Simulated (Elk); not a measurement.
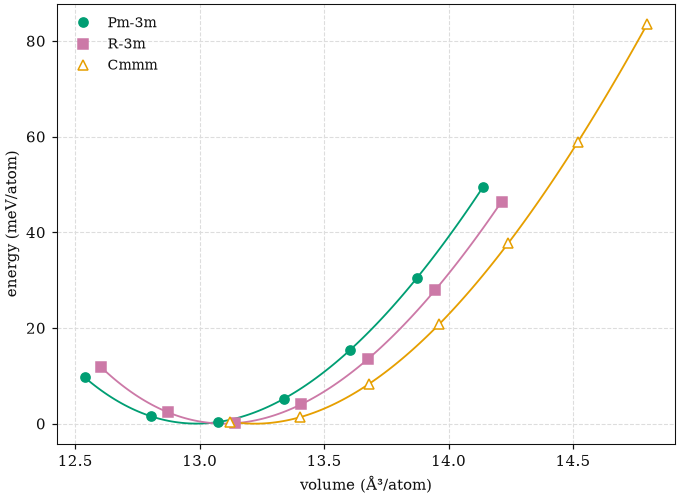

The plot gives the computed energy against volume, with one curve for each structure, for CuPd. Each energy curve has its own zero, so the curves don't rank the structures.

Computed with Elk 11.2.3 (patched build): all-electron LAPW DFT, no spin polarisation; energies at scaled volumes of the given cell, shape and fractions fixed, counted from the fit's minimum, third-order Birch-Murnaghan fit. Level: PBEsol.

```
       setting             value
   occupations       Fermi–Dirac
smearing width           0.05 eV
    potentials  APW+lo converged
```

Settings that differ: Pm-3m: k mesh 9×9×9; R-3m: k mesh 11×11×11; Cmmm: k mesh 11×11×7.

Give the values behind the plot as a table.

Pm-3m:
```
volume (Å³/atom)  energy (meV/atom)
           12.54               9.64
           12.81               1.54
           13.07               0.28
           13.34               5.23
           13.61              15.45
           13.87              30.38
           14.14              49.50
```

R-3m:
```
volume (Å³/atom)  energy (meV/atom)
           12.60              11.80
           12.87               2.36
           13.14               0.08
           13.41               4.05
           13.68              13.52
           13.94              27.82
           14.21              46.40
```

Cmmm:
```
volume (Å³/atom)  energy (meV/atom)
           13.12               0.43
           13.40               1.33
           13.68               8.34
           13.96              20.72
           14.24              37.72
           14.52              58.84
           14.80              83.55
```

Time and hardware: 3 timed runs behind this (PBEsol single point; inputs of 2 atoms) took 3.6 to 30 min of wall time each, on 2 threads of Arm Neoverse V1 or Arm Neoverse V2. Launch command: `OMP_NUM_THREADS=2 elk`. The hosts were shared with other jobs.
